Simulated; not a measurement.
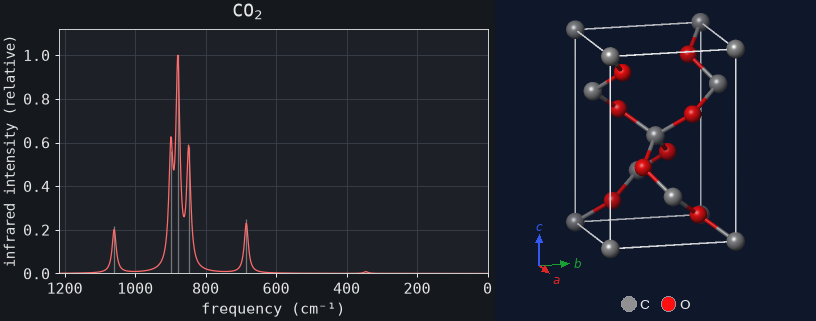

Plotted: infrared spectrum of the zone-centre phonons for CO₂, space group I-42d (No. 122). Lines are broadened by Lorentzians of 14 cm⁻¹ full width; the spectrum is scaled to its strongest line. These are zero-field (TO) frequencies; inactive modes don't show. The conventional cell is drawn beside the plot.

Starting cell:
```xyz
6
Lattice="-1.9595 1.9595 2.9673 1.9595 -1.9595 2.9673 1.9595 1.9595 -2.9673" Properties=species:S:1:pos:R:3 pbc="T T T"
C     0.0000    0.0000    0.0000
C     0.0000    1.9595    1.4836
O     0.6553    0.9797    0.7418
O    -0.9797    1.3042    2.2254
O     1.3042    0.9797    3.7091
O     2.9392    0.6553   -0.7418
```

Calculation: perturbation theory at the zone centre of a relaxed insulator, optical modes (intensities summed over a level), dielectric tensors and Born charges, a negative frequency is imaginary, spin-unpolarised plane waves. Level: PBEsol.

- periodic directions: 3
- potentials: PAW
- wave cutoff: 420 eV
- k mesh: 8×8×8

Question: Which are the strongest infrared lines?

Answer: The strongest infrared line is at 878.6 cm⁻¹, followed by 847.9 (58 % of it), 898.4 (56 % of it) and 684.5 (25 % of it).

Limits of the calculation: empty bands loosely converged; reference bands not vouched for.

The computed values:

| frequency (cm⁻¹) | degeneracy | infrared ((debye/Å)²/amu) |
| --- | --- | --- |
| 344.9 | 2 | 0.5 |
| 533.4 | 1 | 0 |
| 642.7 | 1 | 0 |
| 684.5 | 1 | 14 |
| 786.3 | 1 | 0 |
| 847.9 | 2 | 32.7 |
| 878.6 | 2 | 56.4 |
| 898.4 | 1 | 31.6 |
| 1059.4 | 2 | 12.2 |
| 1076.8 | 1 | 0 |
| 1091.6 | 1 | 0 |
